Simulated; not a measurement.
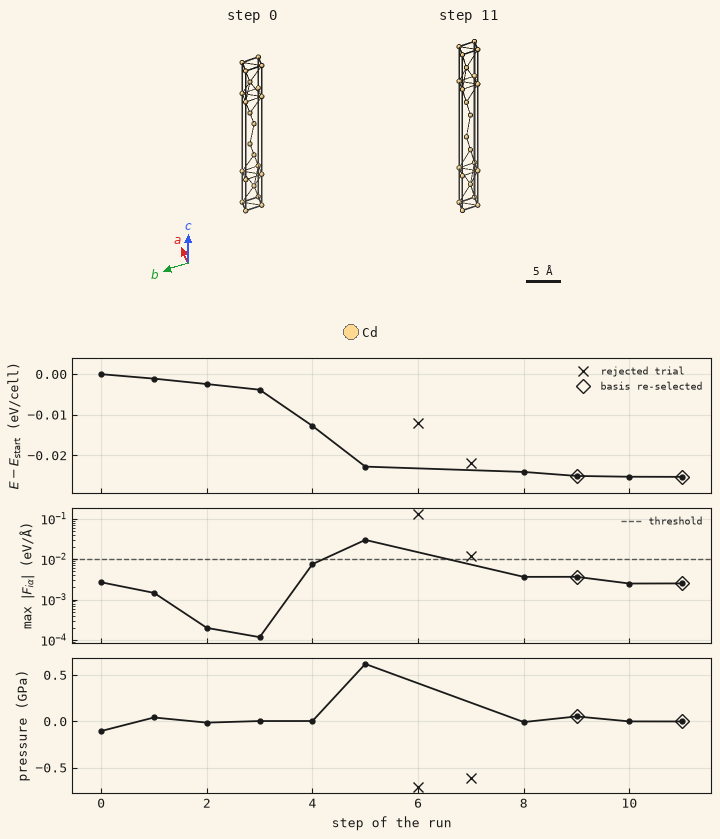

First and last geometry of a relaxation of crystalline Cd (a generated structure, set up in R-3m), with the history of the run. Style: ball-and-stick. Shown: the conventional cell (3 times the calculation's cell), from a free direction. Lengths and directions refer to the drawn axes.

Case: Ag → Cd on all its sites, cell and atoms relaxed.

The calculation used DFT PBEsol, scalar-relativistic, plane waves, PAW. Settings: plane-wave cutoff 420 eV; k-point mesh 18 × 18 × 18; occupations gaussian; smearing width 0.1 eV; no spin polarisation; cell and atoms relaxed; force threshold 0.01 eV/Å; at most 60 steps.

**Read the history and describe the run.**

It converged. The atoms keep their places relative to the cell (all moves are under 0.005 Å). The volume changes by +1.4 %, with a = b 3.088 → 2.946 Å (−4.6 %), c 22.696 → 25.287 Å (+11.4 %). Near-neighbour distances that change, for instance: Cd–Cd 3.080 → 3.277 Å, Cd–Cd 3.093 → 3.288 Å, Cd–Cd 3.088 → 2.946 Å. The space group stays R-3m (No. 166). After 7 accepted moves (11 points after the start) the energy has fallen by 25.3 meV per cell of the calculation. The largest force component goes from 0.0027 to 0.0025 eV/Å. Pressure: −0.10 GPa at the start and 0.00 GPa at the end. The line search rejected the trial steps at points 6, 7 of the run, counted from 0. The SCF was repeated twice at an unchanged geometry on a basis and grid sized afresh for the cell, which shifted the energy by 1.0 meV per cell of the calculation at most. The run took 10 min on 1 thread of Arm Neoverse V2 (shared host), peak memory 1.1 GiB.

```csv
step,"E − E(0), meV/atom","largest force component, eV/Å","pressure, GPa","volume, Å³/atom",note
0,0.00,0.0027,-0.10,20.830,
1,-0.37,0.0015,0.04,20.780,
2,-0.81,0.0002,-0.01,20.800,
3,-1.28,0.0001,0.00,20.795,
4,-4.25,0.0076,0.00,20.882,
5,-7.59,0.0300,0.62,20.878,
6,-4.04,0.1317,-0.71,21.442,rejected
7,-7.25,0.0122,-0.61,21.249,rejected
8,-8.02,0.0037,-0.01,21.077,
9,-8.35,0.0037,0.05,21.077,"same geometry, new basis"
10,-8.42,0.0025,0.00,21.124,
11,-8.43,0.0025,0.00,21.124,"same geometry, new basis"
```
